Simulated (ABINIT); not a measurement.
# Al2Ru: geometry relaxation (part 2 of 2)

Continued. System: Al2Ru (I4/mmm, 3 atoms in the cell). Method: Kohn-Sham DFT of a periodic cell, PBEsol, PseudoDojo NC SR PBEsol v0.4.1 standard, no spin polarisation (ABINIT 10.8.3); cutoff 1142.88 eV, 7×7×7 k-mesh, fermi-dirac of 0.05 eV. The structure derives from a Materials Project entry.

Geometry of the input (Å; fractional positions):
```
-1.5604  1.5604  4.2218
1.5604  -1.5604  4.2218
1.5604  1.5604  -4.2218
Ru 0.0000  0.0000  0.0000
Al 0.3408  0.3408  -0.0000
Al 0.6592  0.6592  0.0000
```

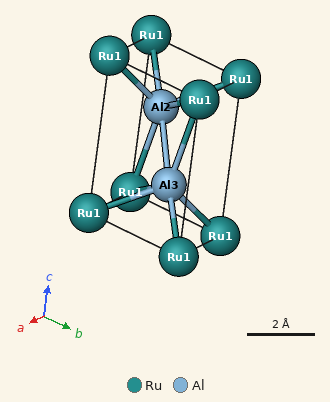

*The geometry at step 2 of the log (ball-and-stick view of the reduced cell, seen slightly off an axis; atoms are numbered from 1 in the order of the input).*

## Output, continued
```
 Cartesian coordinates (xcart) [bohr]
 -3.56661687306704E-31 -3.56661687306704E-31 -1.97549095226364E-31
 -6.74562240683877E-17  1.29809462167406E-16  5.43289867590135E+00
 -4.64431435004981E-18  1.25438612013774E-16  1.05063852664363E+01
 Reduced coordinates (xred)
 -7.28758563983291E-32 -7.28758563983291E-32 -1.20964012679009E-31
  3.40849607520360E-01  3.40849607520360E-01  1.05737427826120E-17
  6.59150392479640E-01  6.59150392479640E-01  2.04840658166650E-17
 Cartesian forces (fcart) [Ha/bohr]; max,rms= 4.19776E-04 1.97884E-04 (free atoms)
  6.06543296720362E-20  2.45142572558527E-20 -0.00000000000000E+00
 -1.21914755970714E-19 -4.96346111383473E-20  4.19775842838395E-04
  6.12604262986781E-20  2.51203538824946E-20 -4.19775842838395E-04
 Gradient of E wrt nuclear positions in reduced coordinates (gred)
  1.06558793163938E-19 -1.06558793163938E-19 -2.51119082828672E-19
 -3.34546317556764E-03 -3.34546317556763E-03  3.34546317556764E-03
  3.34546317556764E-03  3.34546317556763E-03 -3.34546317556764E-03
 Scale of Primitive Cell (acell) [bohr]
  8.99457775557531E+00  8.99457775557531E+00  8.99457775557531E+00
 Real space primitive translations (rprimd) [bohr]
 -2.94849417944777E+00  2.94849417944777E+00  7.96964197116881E+00
  2.94849417944777E+00 -2.94849417944777E+00  7.96964197116881E+00
  2.94849417944777E+00  2.94849417944777E+00 -7.96964197116881E+00
 Unitary Cell Volume (ucvol) [Bohr^3]=  2.77140089224988E+02
 Angles (23,13,12)= [degrees]
  1.41728437129770E+02  1.41728437129770E+02  5.52380745085236E+01
 Lengths [Bohr]
  8.99457775557531E+00  8.99457775557531E+00  8.99457775557532E+00
 Stress tensor in cartesian coordinates (strten) [Ha/bohr^3]
 -2.09100894588317E-06  0.00000000000000E+00  0.00000000000000E+00
  0.00000000000000E+00 -2.09100894588751E-06  0.00000000000000E+00
  0.00000000000000E+00  0.00000000000000E+00  2.08624504456105E-05
 Total energy (etotal) [Ha]= -1.05737457057724E+02

 Difference of energy with previous step (new-old):
           Absolute (Ha)=-9.25844E-06
           Relative     =-8.75606E-08

--- Iteration: ( 3/60) Internal Cycle: (1/1)
--------------------------------------------------------------------------------

---SELF-CONSISTENT-FIELD CONVERGENCE--------------------------------------------

--- !BeginCycle
iteration_state: {dtset: 1, itime: 3, icycle: 1, }
solver: {iscf: 7, nstep: 100, nline: 4, wfoptalg: 0, }
tolerances: {tolvrs: 1.00E-10, }
...

     iter   Etot(hartree)      deltaE(h)  residm     vres2
 ETOT  1  -105.73704221372    -1.057E+02 3.862E-03 8.979E+00
 ETOT  2  -105.73556799896     1.474E-03 8.335E-05 3.906E+01
 ETOT  3  -105.73746039357    -1.892E-03 2.910E-04 2.741E-02
 ETOT  4  -105.73746252738    -2.134E-06 6.407E-05 2.815E-04
 ETOT  5  -105.73746254647    -1.909E-08 2.437E-04 4.243E-06
 ETOT  6  -105.73746254685    -3.792E-10 5.140E-05 3.017E-07
 ETOT  7  -105.73746254686    -1.498E-11 1.922E-04 3.592E-10
 ETOT  8  -105.73746254687    -6.651E-12 3.851E-05 2.208E-11

 At SCF step    8       vres2   =  2.21E-11 < tolvrs=  1.00E-10 =>converged.

 Cartesian components of stress tensor (hartree/bohr^3)
  sigma(1 1)= -5.91349504E-06  sigma(3 2)=  0.00000000E+00
  sigma(2 2)= -5.91349504E-06  sigma(3 1)=  0.00000000E+00
  sigma(3 3)=  1.80550358E-06  sigma(2 1)=  0.00000000E+00

--- !ResultsGS
iteration_state: {dtset: 1, itime: 3, icycle: 1, }
comment   : Summary of ground state results
lattice_vectors:
- [ -2.9488875,   2.9488875,   7.9571858, ]
- [  2.9488875,  -2.9488875,   7.9571858, ]
- [  2.9488875,   2.9488875,  -7.9571858, ]
lattice_lengths: [   8.98380,    8.98380,    8.98380, ]
lattice_angles: [141.675, 141.675,  55.318, ] # degrees, (23, 13, 12)
lattice_volume:   2.7678076E+02
convergence: {deltae: -6.651E-12, res2:  2.208E-11, residm:  3.851E-05, diffor: null, }
etotal    :  -1.05737463E+02
entropy   :   0.00000000E+00
fermie    :   4.40870973E-01
cartesian_stress_tensor: # hartree/bohr^3
- [ -5.91349504E-06,   0.00000000E+00,   0.00000000E+00, ]
- [  0.00000000E+00,  -5.91349504E-06,   0.00000000E+00, ]
- [  0.00000000E+00,   0.00000000E+00,   1.80550358E-06, ]
pressure_GPa:   9.8281E-02
xred      :
- [ -8.1331E-32,   1.4105E-20,   1.4105E-20, Ru]
- [  3.4092E-01,   3.4092E-01,   1.0462E-17, Al]
- [  6.5908E-01,   6.5908E-01,   2.0593E-17, Al]
cartesian_forces: # hartree/bohr
- [  9.03501810E-21,   3.56681608E-31,   9.03501810E-21, ]
- [ -2.69604517E-20,  -3.59954698E-20,  -1.63620378E-04, ]
- [  1.79254336E-20,   3.59954698E-20,   1.63620378E-04, ]
force_length_stats: {min:   1.27774451E-20, max:   1.63620378E-04, mean:   1.09080252E-04, }
...

 Integrated electronic density in atomic spheres:
 ------------------------------------------------
 Atom  Sphere_radius  Integrated_density
    1        2.00000         12.94640046
    2        2.00000          0.97773483
    3        2.00000          0.97773483

---OUTPUT-----------------------------------------------------------------------

 Cartesian coordinates (xcart) [bohr]
  8.31858343222548E-20 -3.98081935712412E-31 -2.20136216578202E-31
 -4.95424509052420E-17  1.11244615654423E-16  5.42546574200382E+00
  8.27701344696224E-17  3.86799983291180E-17  1.04889059550450E+01
 Reduced coordinates (xred)
 -8.13306914164561E-32  1.41046130879550E-20  1.41046130879013E-20
  3.40916113138789E-01  3.40916113138789E-01  1.04619394343741E-17
  6.59083886861211E-01  6.59083886861211E-01  2.05925341323454E-17
 Cartesian forces (fcart) [Ha/bohr]; max,rms= 1.63620E-04 7.71314E-05 (free atoms)
  9.03501810440255E-21  3.56681607737663E-31  9.03501810424415E-21
 -2.69604517046747E-20 -3.59954698087206E-20 -1.63620377588954E-04
  1.79254336002722E-20  3.59954698083639E-20  1.63620377588954E-04
 Gradient of E wrt nuclear positions in reduced coordinates (gred)
 -4.52500662934415E-20 -9.85365701070649E-20  4.52500662913378E-20
  1.30195775308104E-03  1.30195775308104E-03 -1.30195775308104E-03
 -1.30195775308104E-03 -1.30195775308104E-03  1.30195775308104E-03
 Scale of Primitive Cell (acell) [bohr]
  8.98380106345896E+00  8.98380106345896E+00  8.98380106345896E+00
 Real space primitive translations (rprimd) [bohr]
 -2.94888749529798E+00  2.94888749529798E+00  7.95718584852439E+00
  2.94888749529798E+00 -2.94888749529798E+00  7.95718584852439E+00
  2.94888749529798E+00  2.94888749529798E+00 -7.95718584852439E+00
 Unitary Cell Volume (ucvol) [Bohr^3]=  2.76780761983066E+02
 Angles (23,13,12)= [degrees]
  1.41675426434957E+02  1.41675426434957E+02  5.53180172819082E+01
 Lengths [Bohr]
  8.98380106345896E+00  8.98380106345896E+00  8.98380106345896E+00
 Stress tensor in cartesian coordinates (strten) [Ha/bohr^3]
 -5.91349503910408E-06  0.00000000000000E+00  0.00000000000000E+00
  0.00000000000000E+00 -5.91349503910928E-06  0.00000000000000E+00
  0.00000000000000E+00  0.00000000000000E+00  1.80550358381930E-06
 Total energy (etotal) [Ha]= -1.05737462546869E+02

 Difference of energy with previous step (new-old):
           Absolute (Ha)=-5.48915E-06
           Relative     =-5.19130E-08

--- Iteration: ( 4/60) Internal Cycle: (1/1)
--------------------------------------------------------------------------------

---SELF-CONSISTENT-FIELD CONVERGENCE--------------------------------------------

--- !BeginCycle
iteration_state: {dtset: 1, itime: 4, icycle: 1, }
solver: {iscf: 7, nstep: 100, nline: 4, wfoptalg: 0, }
tolerances: {tolvrs: 1.00E-10, }
...

     iter   Etot(hartree)      deltaE(h)  residm     vres2
 ETOT  1  -105.73745149836    -1.057E+02 1.818E-03 3.220E-01
 ETOT  2  -105.73741835857     3.314E-05 1.864E-05 9.179E-01
 ETOT  3  -105.73746256515    -4.421E-05 6.796E-05 1.210E-02
 ETOT  4  -105.73746316930    -6.042E-07 1.410E-05 5.488E-05
 ETOT  5  -105.73746317295    -3.649E-09 4.272E-05 1.415E-07
 ETOT  6  -105.73746317297    -1.810E-11 1.468E-05 7.074E-09
 ETOT  7  -105.73746317297    -1.052E-12 2.613E-05 1.989E-11

 At SCF step    7       vres2   =  1.99E-11 < tolvrs=  1.00E-10 =>converged.

 Cartesian components of stress tensor (hartree/bohr^3)
  sigma(1 1)= -4.03547499E-06  sigma(3 2)=  0.00000000E+00
  sigma(2 2)= -4.03547499E-06  sigma(3 1)=  0.00000000E+00
  sigma(3 3)=  3.80816059E-07  sigma(2 1)=  0.00000000E+00

--- !ResultsGS
iteration_state: {dtset: 1, itime: 4, icycle: 1, }
comment   : Summary of ground state results
lattice_vectors:
- [ -2.9494599,   2.9494599,   7.9551830, ]
- [  2.9494599,  -2.9494599,   7.9551830, ]
- [  2.9494599,   2.9494599,  -7.9551830, ]
lattice_lengths: [   8.98240,    8.98240,    8.98240, ]
lattice_angles: [141.661, 141.661,  55.339, ] # degrees, (23, 13, 12)
lattice_volume:   2.7681854E+02
convergence: {deltae: -1.052E-12, res2:  1.989E-11, residm:  2.613E-05, diffor: null, }
etotal    :  -1.05737463E+02
entropy   :   0.00000000E+00
fermie    :   4.40769784E-01
cartesian_stress_tensor: # hartree/bohr^3
- [ -4.03547499E-06,   0.00000000E+00,   0.00000000E+00, ]
- [  0.00000000E+00,  -4.03547499E-06,   0.00000000E+00, ]
- [  0.00000000E+00,   0.00000000E+00,   3.80816059E-07, ]
pressure_GPa:   7.5417E-02
xred      :
- [  1.2397E-21,   1.7926E-20,   1.6686E-20, Ru]
- [  3.4091E-01,   3.4091E-01,   1.0442E-17, Al]
- [  6.5909E-01,   6.5909E-01,   2.0619E-17, Al]
cartesian_forces: # hartree/bohr
- [ -0.00000000E+00,  -0.00000000E+00,  -0.00000000E+00, ]
- [  1.60052550E-20,   1.60052550E-20,  -2.21910360E-04, ]
- [ -1.60052550E-20,  -1.60052550E-20,   2.21910360E-04, ]
force_length_stats: {min:   0.00000000E+00, max:   2.21910360E-04, mean:   1.47940240E-04, }
...

 Integrated electronic density in atomic spheres:
 ------------------------------------------------
 Atom  Sphere_radius  Integrated_density
    1        2.00000         12.94743832
    2        2.00000          0.97718249
    3        2.00000          0.97718249

---OUTPUT-----------------------------------------------------------------------

 Cartesian coordinates (xcart) [bohr]
  9.84319070987382E-20 -4.13164919612452E-32  1.97242143382250E-20
  1.30745599460611E-16 -6.91476575284871E-17  5.42406159484603E+00
  3.46640111892190E-16 -2.25011674732597E-16  1.04863044366196E+01
 Reduced coordinates (xred)
  1.23970839508692E-21  1.79261372735610E-20  1.66864288784601E-20
  3.40913690113664E-01  3.40913690113664E-01  1.04422408079453E-17
  6.59086309886336E-01  6.59086309886336E-01  2.06187640378318E-17
 Cartesian forces (fcart) [Ha/bohr]; max,rms= 2.21910E-04 1.04610E-04 (free atoms)
 -0.00000000000000E+00 -0.00000000000000E+00 -0.00000000000000E+00
  1.60052549723979E-20  1.60052549723979E-20 -2.21910359764195E-04
 -1.60052549723979E-20 -1.60052549723979E-20  2.21910359764195E-04
 Gradient of E wrt nuclear positions in reduced coordinates (gred)
 -0.00000000000000E+00 -0.00000000000000E+00 -0.00000000000000E+00
  1.76533752501128E-03  1.76533752501128E-03 -1.76533752501128E-03
 -1.76533752501128E-03 -1.76533752501128E-03  1.76533752501128E-03
 Scale of Primitive Cell (acell) [bohr]
  8.98240305880441E+00  8.98240305880441E+00  8.98240305880441E+00
 Real space primitive translations (rprimd) [bohr]
 -2.94945994183809E+00  2.94945994183809E+00  7.95518301573280E+00
  2.94945994183809E+00 -2.94945994183809E+00  7.95518301573280E+00
  2.94945994183809E+00  2.94945994183809E+00 -7.95518301573280E+00
 Unitary Cell Volume (ucvol) [Bohr^3]=  2.76818538286779E+02
 Angles (23,13,12)= [degrees]
  1.41661497296060E+02  1.41661497296060E+02  5.53390258348542E+01
 Lengths [Bohr]
  8.98240305880440E+00  8.98240305880441E+00  8.98240305880440E+00
 Stress tensor in cartesian coordinates (strten) [Ha/bohr^3]
 -4.03547498531182E-06  0.00000000000000E+00  0.00000000000000E+00
  0.00000000000000E+00 -4.03547498531009E-06  0.00000000000000E+00
  0.00000000000000E+00  0.00000000000000E+00  3.80816059139880E-07
 Total energy (etotal) [Ha]= -1.05737463172973E+02

 Difference of energy with previous step (new-old):
           Absolute (Ha)=-6.26104E-07
           Relative     =-5.92130E-09

 At Broyd/MD step   4, gradients are converged :
  max grad (force/stress) = 4.0355E-04 < tolmxf= 5.0000E-04 ha/bohr (free atoms)

================================================================================

 ----iterations are completed or convergence reached----

 Mean square residual over all n,k,spin=   70.795E-09; max=  26.129E-06
 reduced coordinates (array xred) for    3 atoms
       0.000000000000      0.000000000000      0.000000000000
       0.340913690114      0.340913690114      0.000000000000
       0.659086309886      0.659086309886      0.000000000000
 rms dE/dt=  1.4414E-03; max dE/dt=  1.7653E-03; dE/dt below (all hartree)
    1       0.000000000000      0.000000000000      0.000000000000
    2       0.001765337525      0.001765337525     -0.001765337525
    3      -0.001765337525     -0.001765337525      0.001765337525

 cartesian coordinates (angstrom) at end:
    1      0.00000000000000    -0.00000000000000     0.00000000000000
    2      0.00000000000000    -0.00000000000000     2.87028978457946
    3      0.00000000000000    -0.00000000000000     5.54911333068552

 cartesian forces (hartree/bohr) at end:
    1     -0.00000000000000    -0.00000000000000    -0.00000000000000
    2      0.00000000000000     0.00000000000000    -0.00022191035976
    3     -0.00000000000000    -0.00000000000000     0.00022191035976
 frms,max,avg= 1.0460955E-04 2.2191036E-04   0.000E+00  0.000E+00  0.000E+00 h/b

 cartesian forces (eV/Angstrom) at end:
    1     -0.00000000000000    -0.00000000000000    -0.00000000000000
    2      0.00000000000000     0.00000000000000    -0.01141108950123
    3     -0.00000000000000    -0.00000000000000     0.01141108950123
 frms,max,avg= 5.3792392E-03 1.1411090E-02   0.000E+00  0.000E+00  0.000E+00 e/A
 length scales=  8.982403058804  8.982403058804  8.982403058804 bohr
              =  4.753282994640  4.753282994640  4.753282994640 angstroms
 Fermi (or HOMO) energy (eV) =  11.99396   Average Vxc (eV)= -11.91388
 Eigenvalues (   eV  ) for nkpt=  40  k points:
 kpt#   1, nband= 15, wtk=  0.00292, kpt=  0.0000  0.0000  0.0000 (reduced coord)
 -60.55468  -30.60126  -30.60126  -30.52338    1.03232    6.52407    8.12813    9.97042
   9.97042   10.02758   11.00922   14.40047   16.64934   18.08377   18.08606
 prteigrs : prtvol=0 or 1, do not print more k-points.

--- !EnergyTerms
iteration_state     : {dtset: 1, itime: 4, icycle: 1, }
comment             : Components of total free energy in Hartree
kinetic             :  3.45480188558013E+01
hartree             :  2.85922553219094E+01
xc                  : -1.92669633424676E+01
Ewald energy        : -6.89255599178480E+01
psp_core            :  1.71776649450174E+00
local_psp           : -9.08528025730303E+01
non_local_psp       :  8.44990637423279E+00
internal            : -1.05737378786901E+02
'-kT*entropy'       : -8.43860722388797E-05
total_energy        : -1.05737463172973E+02
total_energy_eV     : -2.87726295106996E+03
band_energy         : -7.01720661264408E+00
...

 rms coord change=  7.7253E-05   atom, delta coord (reduced):
     1        0.000000000000      0.000000000000      0.000000000000
     2        0.000115880118      0.000115880118     -0.000000000000
     3       -0.000115880118     -0.000115880118      0.000000000000

 Cartesian components of stress tensor (hartree/bohr^3)
  sigma(1 1)= -4.03547499E-06  sigma(3 2)=  0.00000000E+00
  sigma(2 2)= -4.03547499E-06  sigma(3 1)=  0.00000000E+00
  sigma(3 3)=  3.80816059E-07  sigma(2 1)=  0.00000000E+00

-Cartesian components of stress tensor (GPa)         [Pressure=  7.5417E-02 GPa]
- sigma(1 1)= -1.18727773E-01  sigma(3 2)=  0.00000000E+00
- sigma(2 2)= -1.18727773E-01  sigma(3 1)=  0.00000000E+00
- sigma(3 3)=  1.12039953E-02  sigma(2 1)=  0.00000000E+00

== END DATASET(S) ==============================================================
================================================================================

 -outvars: echo values of variables after computation  --------
            acell      8.9824030588E+00  8.9824030588E+00  8.9824030588E+00 Bohr
           etotal     -1.0573746317E+02
            fcart     -0.0000000000E+00 -0.0000000000E+00 -0.0000000000E+00
                       1.6005254972E-20  1.6005254972E-20 -2.2191035976E-04
                      -1.6005254972E-20 -1.6005254972E-20  2.2191035976E-04
            rprim     -3.2835978552E-01  3.2835978552E-01  8.8564084284E-01
                       3.2835978552E-01 -3.2835978552E-01  8.8564084284E-01
                       3.2835978552E-01  3.2835978552E-01 -8.8564084284E-01
           strten     -4.0354749853E-06 -4.0354749853E-06  3.8081605914E-07
                       0.0000000000E+00  0.0000000000E+00  0.0000000000E+00
           xangst      5.2087922027E-20 -2.1863745966E-32  1.0437604724E-20
                       6.9187591613E-17 -3.6591364527E-17  2.8702897846E+00
                       1.8343404747E-16 -1.1907105037E-16  5.5491133307E+00
             xred      1.2397083951E-21  1.7926137274E-20  1.6686428878E-20
                       3.4091369011E-01  3.4091369011E-01  1.0442240808E-17
                       6.5908630989E-01  6.5908630989E-01  2.0618764038E-17
 Calculation completed.
```

## Trajectory as extended XYZ (Å, eV, eV/Å), 4 frames, from step=0 to step=3
```
3
Lattice="-1.5604 1.5604 4.2218 1.5604 -1.5604 4.2218 1.5604 1.5604 -4.2218" Properties=species:S:1:pos:R:3:forces:R:3 step=0 energy=-2877.26253
Ru    0.0000    0.0000    0.0000    0.0000   0.0000   0.0000
Al    0.0000    0.0000    2.8776    0.0000   0.0000   0.0425
Al    0.0000    0.0000    5.5660    0.0000   0.0000  -0.0425
3
Lattice="-1.5603 1.5603 4.2174 1.5603 -1.5603 4.2174 1.5603 1.5603 -4.2174" Properties=species:S:1:pos:R:3:forces:R:3 step=1 energy=-2877.26278
Ru    0.0000    0.0000    0.0000    0.0000   0.0000   0.0000
Al    0.0000    0.0000    2.8750    0.0000   0.0000   0.0216
Al    0.0000    0.0000    5.5597    0.0000   0.0000  -0.0216
3
Lattice="-1.5605 1.5605 4.2108 1.5605 -1.5605 4.2108 1.5605 1.5605 -4.2108" Properties=species:S:1:pos:R:3:forces:R:3 step=2 energy=-2877.26293
Ru    0.0000    0.0000    0.0000    0.0000   0.0000   0.0000
Al    0.0000    0.0000    2.8710    0.0000   0.0000  -0.0084
Al    0.0000    0.0000    5.5505    0.0000   0.0000   0.0084
3
Lattice="-1.5608 1.5608 4.2097 1.5608 -1.5608 4.2097 1.5608 1.5608 -4.2097" Properties=species:S:1:pos:R:3:forces:R:3 step=3 energy=-2877.26295
Ru    0.0000    0.0000    0.0000    0.0000   0.0000   0.0000
Al    0.0000    0.0000    2.8703    0.0000   0.0000  -0.0114
Al    0.0000    0.0000    5.5491    0.0000   0.0000   0.0114
```

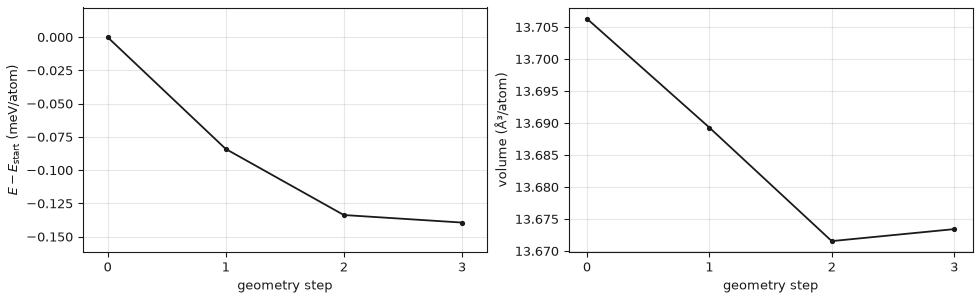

*Progress of the relaxation, step by step (steps are counted from 0).*

The energy falls by 0.1 meV per atom in 3 geometry steps. The largest force component goes from 0.043 to 0.011 eV/Å. The atoms keep their places relative to the cell (all moves are under 0.005 Å). 

Run time: the PBEsol cell relaxation behind this (3 atoms in its input) took 7.4 min on one thread of Arm Neoverse V2. The command was `abinit run.abi > log 2>&1`. The host was shared with other jobs.
